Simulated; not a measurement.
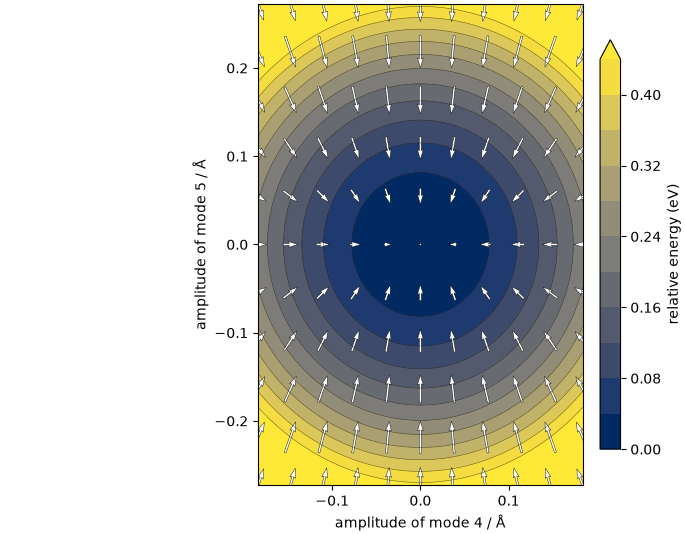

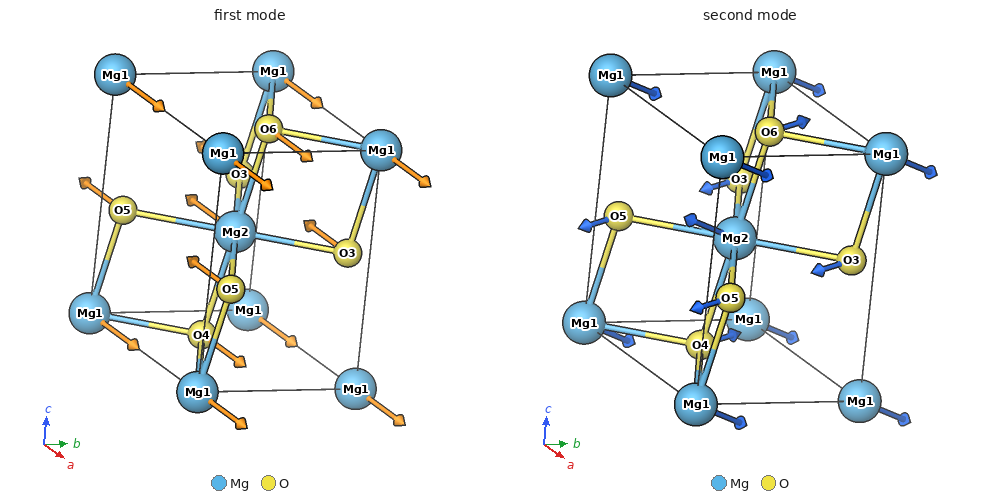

Energy landscape of MgO2 (R-3m, No. 166; 6 atoms in the cell). 
- The energy is mapped over two normal modes frozen in (zone-centre modes of the 6-atom cell of this scan, which folds in the wave vector (0, 1/2, 1/2) of the primitive cell).
- Coordinates scanned: (1) amplitude of mode 4 (183 cm⁻¹), largest displacement; (2) amplitude of mode 5 (214 cm⁻¹), largest displacement.
- Nothing is relaxed (the cell and all other modes fixed).
- The scan uses an 11 × 11 grid; 36 points were computed and 85 follow by symmetry.
- Points are written as (first, second).
- Energies are in eV per cell, from the lowest grid point.
- Method: DFT PBEsol, scalar-relativistic, plane waves, PAW. Settings: cutoff 520 eV, k-mesh 8×8×6 in the order of the run's cell vectors, gaussian smearing 0.05 eV, no spin polarisation.

The picture shows filled contours, arrows along the force (downhill), their lengths compressed, one colour for all values above the top of the scale. Between grid points the surface is interpolated. The second picture is the structure at the lowest point

Summarise what can be read from the map.

The lowest grid point is at (0.000 Å, 0.000 Å). It is the only kind of minimum in the scanned range. The highest grid point, (−0.184 Å, −0.273 Å), lies 0.695 eV above the lowest. The gap on the k-mesh is 2.5 eV at the lowest point and runs from 2.3 to 2.5 eV over the map.

The input of one point:

```yaml
crystal:
  lattice:
    - [-1.5839843869, 2.7435414365, 0.0]
    - [1.5839843869, 0.9145138122, 3.4568788297]
    - [3.1679687738, 1.8290276243, -3.4568788297]
  atoms:
    - { symbol: Mg, position: [0.0, 0.0, 0.0] }
    - { symbol: Mg, position: [0.5, 0.5, 0.5] }
    - { symbol: O, position: [0.0, 0.8583680752, 0.5708159624] }
    - { symbol: O, position: [0.5, 0.3583680752, 0.0708159624] }
    - { symbol: O, position: [0.0, 0.1416319248, 0.4291840376] }
    - { symbol: O, position: [0.5, 0.6416319248, 0.9291840376] }
basis:
  ecutwfc: 520.0
kpoints:
  mp_grid: { grid: [8, 8, 6] }
hamiltonian:
  xc: pbesol
  pseudopotentials: { kind: paw, paw: { folder: soft_1 } }
scf:
  occupations: { method: gaussian, width: 0.05 }
output:
  forces: true
  stress: true
  eigenvalues: true
```

The whole map (36 points run) took 12 min on 2 threads of Arm Neoverse N1, with other jobs on the host.
